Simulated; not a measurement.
# Run report: ZnO, single-point calculation (part 2 of 2)

Continued. System: ZnO (slab, 24 atoms in the cell). Method: DFT PBE, scalar-relativistic, plane waves, PAW, no spin polarisation; cutoff 420 eV, 3×3×1 k-mesh, Gaussian smearing of 0.05 eV. The structure derives from an entry of the Crystallography Open Database. It belongs to a series of runs on one base structure; here: the slab at its places in the relaxed adsorbed structure.

Geometry of the input (Å; fractional positions):
```
6.5590  0.0000  0.0000
0.0000  5.2931  0.0000
0.0000  0.0000  27.1019
Zn 0.5000  0.9985  0.2952
Zn 0.0000  0.9985  0.2952
O  0.5000  0.6194  0.2952
O  0.0000  0.6194  0.2952
Zn 0.7500  0.4985  0.3301
Zn 0.2500  0.4985  0.3301
O  0.7500  0.1194  0.3301
O  0.2500  0.1194  0.3301
Zn 0.7500  0.9985  0.4000
Zn 0.2500  0.9985  0.4000
O  0.7500  0.6194  0.4000
O  0.2500  0.6194  0.4000
Zn 0.0003  0.4944  0.4322
Zn 0.4997  0.4944  0.4322
O  -0.0001  0.1175  0.4340
O  0.5001  0.1175  0.4340
Zn -0.0001  0.9959  0.5076
Zn 0.5001  0.9959  0.5076
O  0.0002  0.6182  0.5043
O  0.4998  0.6182  0.5043
Zn 0.2500  0.4638  0.5281
Zn 0.7500  0.4600  0.5260
O  0.2500  0.1121  0.5378
O  0.7500  0.1131  0.5382
```

Output, continued:
```
  k-point 1: bands = ["-19.5711", "-19.4685", "-19.2743", "-19.2347", "-19.1450", "-18.9343", "-18.9057", "-18.7222", "-18.3931", "-18.2021", "-17.7802", "-17.5799", "-7.9591", "-7.9238", "-7.8774", "-7.7698", "-7.7551", "-7.7215", "-7.7050", "-7.7033", "-7.6802", "-7.6171", "-7.4901", "-7.4794", "-7.4439", "-7.4090", "-7.3017", "-7.2593", "-7.2406", "-7.1988", "-7.1618", "-7.1553", "-7.1312", "-7.1022", "-7.0749", "-7.0626", "-7.0311", "-7.0291", "-7.0206", "-6.9569", "-6.9418", "-6.8454", "-6.8307", "-6.8083", "-6.7989", "-6.7861", "-6.7094", "-6.6381", "-6.6105", "-6.5778", "-6.5560", "-6.5315", "-6.4561", "-6.3945", "-6.3878", "-6.3646", "-6.2917", "-6.2167", "-6.1992", "-6.1833", "-6.1256", "-6.0788", "-6.0516", "-6.0495", "-5.9887", "-5.9297", "-5.8810", "-5.8649", "-5.8387", "-5.8063", "-5.7727", "-5.7272", "-5.4875", "-5.4715", "-5.3558", "-5.3451", "-5.3051", "-5.1347", "-5.0639", "-4.9996", "-4.8084", "-4.6044", "-4.0552", "-3.9390", "-3.9059", "-3.6776", "-3.6619", "-3.6119", "-3.5414", "-3.4721", "-3.3363", "-3.1914", "-3.1742", "-3.1638", "-3.0387", "-2.9544", "-2.9025", "-2.8598", "-2.7223", "-2.6416", "-2.4984", "-2.4521", "-2.4241", "-2.1228", "-2.0060", "-1.8957", "-1.8632", "-1.6667", "0.3505", "1.0823", "2.1259", "2.1605", "2.8957", "3.2981", "3.3595", "3.7143", "3.8656", "3.9239", "3.9385", "4.2828", "4.2958", "4.5027", "4.7502", "4.9004", "5.1126", "5.1964", "5.2143", "5.7940", "5.9223", "6.1971", "6.2635", "6.4721"]
  k-point 2: bands = ["-19.5795", "-19.4440", "-19.3977", "-19.3202", "-19.1062", "-18.9851", "-18.7802", "-18.7289", "-18.3221", "-18.2467", "-17.7177", "-17.6323", "-7.8485", "-7.8426", "-7.7732", "-7.7536", "-7.7251", "-7.6043", "-7.5951", "-7.5111", "-7.5003", "-7.4354", "-7.4091", "-7.3711", "-7.3471", "-7.3170", "-7.2465", "-7.2393", "-7.2028", "-7.1628", "-7.1259", "-7.1142", "-7.0837", "-7.0814", "-7.0747", "-7.0655", "-7.0380", "-7.0102", "-6.9495", "-6.9064", "-6.8774", "-6.8215", "-6.7796", "-6.6683", "-6.5970", "-6.5923", "-6.5859", "-6.5144", "-6.4811", "-6.4579", "-6.4387", "-6.4170", "-6.4120", "-6.3864", "-6.3247", "-6.2665", "-6.2043", "-6.1919", "-6.1653", "-6.1485", "-6.1369", "-6.1197", "-6.0761", "-6.0229", "-5.9373", "-5.8898", "-5.8843", "-5.8788", "-5.8630", "-5.8511", "-5.8432", "-5.7756", "-5.7659", "-5.6196", "-5.6096", "-5.4781", "-5.4006", "-5.3624", "-5.1868", "-4.9735", "-4.9299", "-4.7810", "-4.5314", "-4.4973", "-4.3031", "-4.1918", "-4.1075", "-3.9276", "-3.9068", "-3.8630", "-3.7180", "-3.5346", "-3.4020", "-3.1390", "-2.9685", "-2.9038", "-2.8561", "-2.7015", "-2.6630", "-2.4519", "-2.4466", "-2.2950", "-2.2388", "-2.1672", "-2.1107", "-2.0330", "-1.9884", "-1.8743", "-0.0029", "0.8193", "1.1345", "2.1063", "2.1904", "2.8880", "3.6370", "4.0062", "4.3839", "4.4330", "4.6177", "4.7628", "4.9783", "5.0976", "5.4072", "5.4736", "5.5190", "5.6319", "5.6854", "5.7360", "5.9704", "6.0995", "6.1220", "6.2081"]
  k-point 3: bands = ["-19.5003", "-19.4114", "-19.3524", "-19.2942", "-19.0945", "-18.9890", "-18.8593", "-18.7671", "-18.3468", "-18.2507", "-17.7314", "-17.6312", "-7.9080", "-7.8694", "-7.8286", "-7.7856", "-7.7819", "-7.7340", "-7.7268", "-7.6542", "-7.6438", "-7.6113", "-7.5185", "-7.4414", "-7.4173", "-7.3707", "-7.3428", "-7.2740", "-7.2664", "-7.2412", "-7.2186", "-7.1887", "-7.1786", "-7.1296", "-7.1253", "-7.0797", "-7.0456", "-7.0307", "-7.0063", "-6.9966", "-6.9892", "-6.9422", "-6.8971", "-6.8395", "-6.8003", "-6.7144", "-6.7088", "-6.6259", "-6.5695", "-6.5391", "-6.5189", "-6.4929", "-6.3953", "-6.3821", "-6.3618", "-6.3549", "-6.2717", "-6.2191", "-6.1958", "-6.1705", "-6.1546", "-6.1266", "-6.0549", "-6.0258", "-6.0025", "-5.9575", "-5.9390", "-5.9081", "-5.8406", "-5.8397", "-5.7957", "-5.7647", "-5.3503", "-5.2841", "-5.2141", "-5.0996", "-4.9745", "-4.9661", "-4.8777", "-4.7763", "-4.6466", "-4.5142", "-4.2948", "-4.2656", "-3.8776", "-3.8097", "-3.7843", "-3.7666", "-3.5308", "-3.4902", "-3.4483", "-3.3271", "-3.3039", "-3.2559", "-3.2135", "-2.9217", "-2.8706", "-2.8054", "-2.7167", "-2.6541", "-2.6495", "-2.4692", "-2.3475", "-2.3157", "-2.1567", "-2.0680", "-2.0527", "-1.9431", "0.7274", "1.5065", "1.5586", "2.4755", "2.6359", "3.0633", "3.4494", "3.6816", "4.1693", "4.2075", "4.3776", "4.4938", "4.6899", "4.8514", "4.9252", "5.3293", "5.4324", "5.4606", "5.6430", "5.8530", "6.0330", "6.1599", "6.2275", "6.3041"]
```

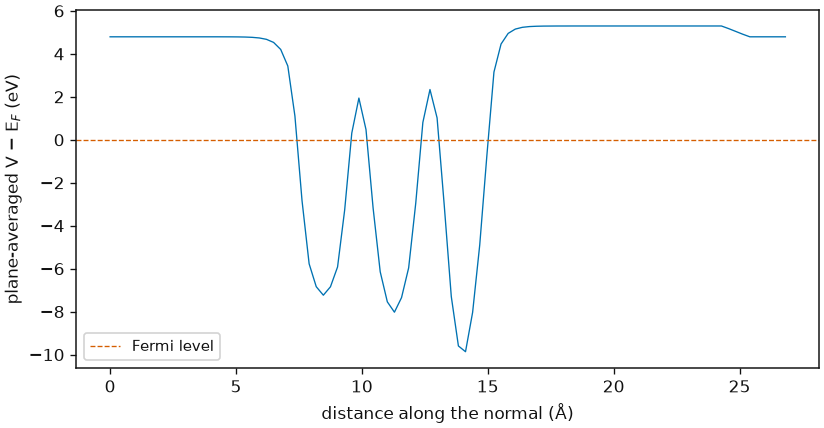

Fig. 1: Plane average of the electrostatic potential energy of an electron across the cell, from the Fermi level. The vacuum level lies 5.30 eV above the Fermi level on the upper side and 4.79 eV on the lower.

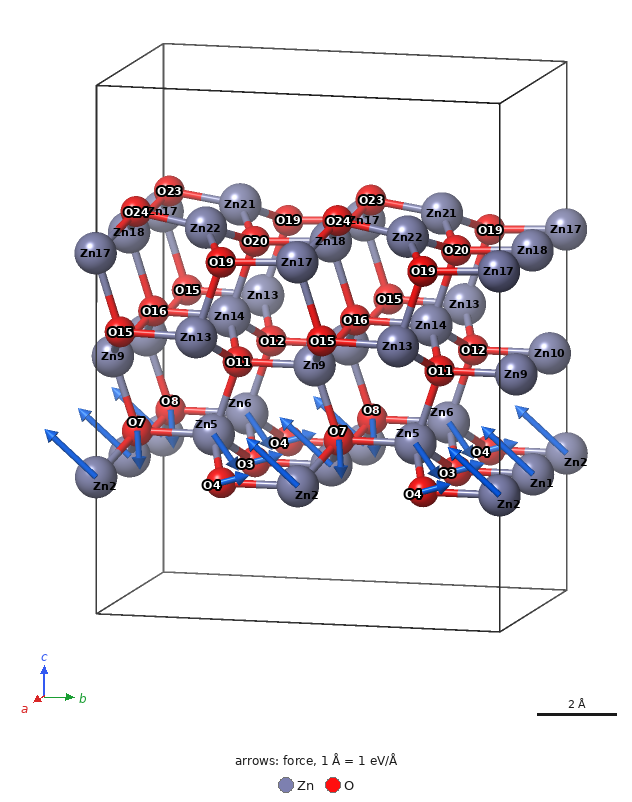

Fig. 2: Forces on the atoms as blue arrows (ball-and-stick view of the 1 × 2 repeat of the cell, with the vacuum cut short, seen slightly off an axis; atoms are numbered from 1 in the order of the input); the smallest are left out. The largest act on Zn1, Zn2 (1.80 eV/Å); Zn5, Zn6 (1.12 eV/Å); O7, O8 (1.00 eV/Å); O3, O4 (0.77 eV/Å). The geometry is not a stationary point of this energy.

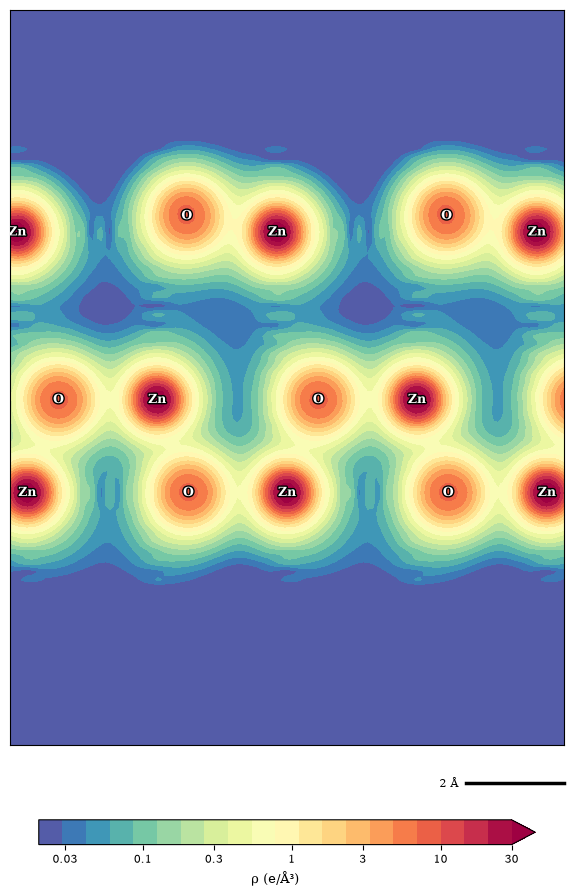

Fig. 3: Valence electron density on the (100) plane of the calculation cell, a cut from vacuum to vacuum. Atoms in the plane: Zn and O. Zn–O (1.87 Å): ρ at the midpoint is about 0.79 e/Å³. Zn–O (2.00 Å): the density is about 0.57 e/Å³ at the midpoint. The density dies away to nearly zero in the vacuum. Core electrons are frozen (PAW), so the fields are smoothed inside the atomic spheres.

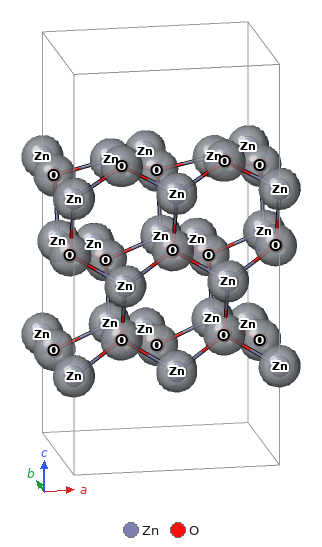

Fig. 4: Isosurface of the valence electron density at 1.5 e/Å³ (grey), seen slightly off an axis. Sticks mark near contacts. At this value the density breaks into separate islands; it holds about 65 % of the electrons treated as valence. It is pinched off along the Zn–O (1.87 Å), Zn–O (1.93 Å), Zn–O (1.97 Å) and Zn–O (2.06 Å) contacts. On the grid the lowest density along these lines, outside the cores, is 0.79 e/Å³ (Zn–O, 1.87 Å), 0.65 e/Å³ (Zn–O, 1.93 Å), 0.59 e/Å³ (Zn–O, 1.97 Å) and 0.49 e/Å³ (Zn–O, 2.06 Å).

Time and hardware: a run of the PBE single point behind this (24 atoms in its input) took 20 s of wall time on 4 threads of Arm Neoverse V2, with a peak memory of 2.2 GiB. Launch command: `dft run input.yaml --threads 4 --pin off --max-ram 10240MiB --backend cpu --events-out ev --progress --plain --runs-dir out`. The host was shared with other jobs. The program was a development build.
